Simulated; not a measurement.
System: TiPbO₃, space group P4mm (No. 99).

Structure:
```
Ti Pb O
1.0
     3.89920    0.00000    0.00000
     0.00000    3.89920    0.00000
     0.00000    0.00000    4.14990
Ti Pb O
1 1 3
Direct
  0.50000 0.50000 0.53820
  0.00000 0.00000 0.00000
  0.50000 0.50000 0.11300
  0.50000 0.00000 0.61500
  0.00000 0.50000 0.61500
```

Input of one of the runs behind the figure:
```
crystal:
  lattice:
    - [3.8992, 0.0, 0.0]
    - [0.0, 3.8992, 0.0]
    - [0.0, 0.0, 4.1499]
  atoms:
    - { symbol: Ti, position: [0.5, 0.5, 0.5382] }
    - { symbol: Pb, position: [0.0, 0.0, 0.0] }
    - { symbol: O, position: [0.5, 0.5, 0.113] }
    - { symbol: O, position: [0.5, 0.0, 0.615] }
    - { symbol: O, position: [0.0, 0.5, 0.615] }
kpoints:
  mp_grid: { grid: [9, 9, 8] }
  band_path:
    path:
      - [0.0, 0.0, 0.0]
      - [0.0, 0.5, 0.0]
      - [0.5, 0.5, 0.0]
      - [0.0, 0.0, 0.0]
      - [0.0, 0.0, 0.5]
      - [0.0, 0.5, 0.5]
      - [0.5, 0.5, 0.5]
      - [0.0, 0.0, 0.5]
      - [0.0, 0.5, 0.0]
    npoints: 14
scf:
  occupations: { method: fermi_dirac, width: 0.03 }
hamiltonian:
  xc: pbe
  pseudopotentials: { kind: paw }
output:
  forces: true
  stress: true
  eigenvalues: true
  efg: { contact_densities: true }
  populations: true
  bader: true
  dos: { projected: true, de: 0.2, e_range: [-14, 8] }
  write_density: true
  write_potential: true
  elf: true
  volumetric_format: npy
```

Command:
```bash
dft run input.yaml --threads 2 --pin off --max-ram 8192MiB --backend cpu --events-out ev --progress --plain --runs-dir out
```

Computed with an electronic-structure code: periodic Kohn-Sham DFT of a crystal at fixed atoms, scaled to the stated factor times the given cell; pressure positive in compression. Level: PBE, no spin-orbit coupling.

- method: frozen-core PAW
- relativity: scalar
- k mesh: 9×9×8
- occupations: Fermi–Dirac
- smearing width: 0.03 eV
- wave cutoff: 420 eV
- PAW set: soft_2

V(given) is 12.62 Å³/atom.

Predict the pressure and largest field gradient Vzz against V/V(given). The V/V(given) takes the values 0.96, 0.99, 1.00, 1.02, 1.06.

The pressure falls from 13.4 GPa at V/V(given) 0.96 to −4.2 GPa at 1.06, and changes sign near 1.03. The largest field gradient Vzz rises from −4.800 1e21 V/m² at V/V(given) 0.96 to −3.694 1e21 V/m² at 1.06. The volume at zero pressure from a fit of the pressures is 13 Å³/atom. The bulk modulus from that fit is 161 GPa.

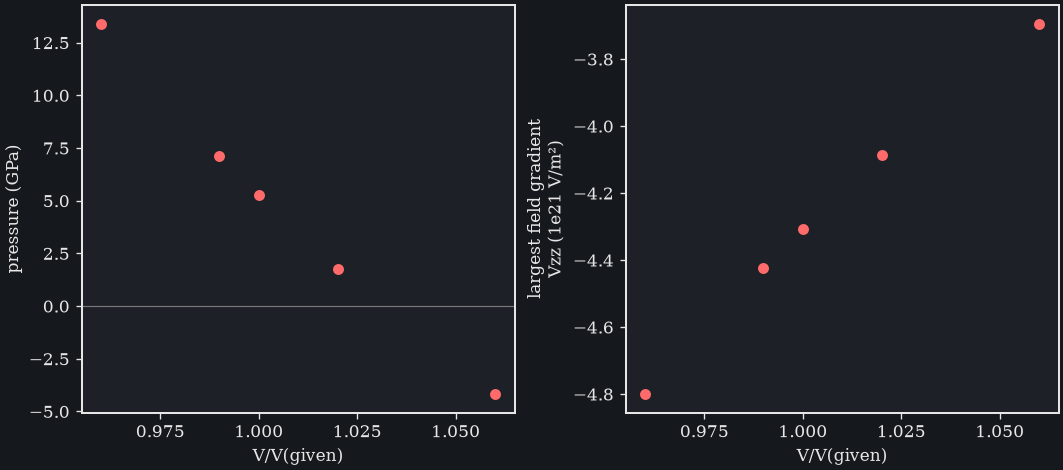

Limits of the calculation: field gradient without spin-orbit coupling on heavy atoms; no spin-orbit coupling on heavy atoms; the atomic fractions, and in a volume scan the shape, are frozen while scaling, which makes layered, chain and framework solids too stiff.

Cost: 5 timed runs behind this (inputs of 5 atoms) needed 6.3 to 35 s of wall time each (median 8.2 s), on 2 threads of Arm Neoverse V1 or Intel Xeon Platinum 8488C (Sapphire Rapids). The hosts were shared with other jobs. The program was a development build.
